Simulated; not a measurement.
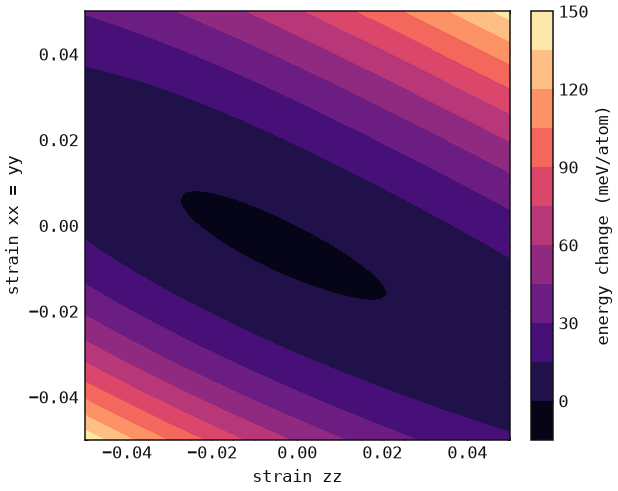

The plot gives the computed map of the energy change over strain zz and strain xx = yy.

How it was computed, with an electronic-structure code: biaxial strain in the xy plane and strain along z of a crystal, fractional coordinates fixed, by plane-wave density functional theory with PAW datasets, free energies less that of the undisturbed cell, pressure positive in compression. Level: PBEsol, no spin polarisation.

For which of these solids was it computed?
A. GaNi, Pm-3m (No. 221), 12.0 Å³/atom
B. Na, P6_3/mmc (No. 194), 37.8 Å³/atom
C. Tl, Im-3m (No. 229), 29.3 Å³/atom

Answer. A, GaNi: energy change from 0 meV/atom to 145 meV/atom. The others give: Tl, energy change from −1.62 meV/atom to 76.35 meV/atom; Na, energy change from −1.04 meV/atom to 26.34 meV/atom.

For GaNi, limits of the calculation: no spin polarisation, a magnetic state may lie lower; reference crystal is not relaxed.

For Na, limits of the calculation: reference crystal is not relaxed.

For Tl, limits of the calculation: reference crystal is not relaxed.

Cost: 72 of the runs behind this (PBEsol single point) needed 2.5 to 18 s of wall time each (median 5.5 s), on one thread of Arm Neoverse V1 or Arm Neoverse V2. The hosts were shared, so the times are rough. The program was a development build.
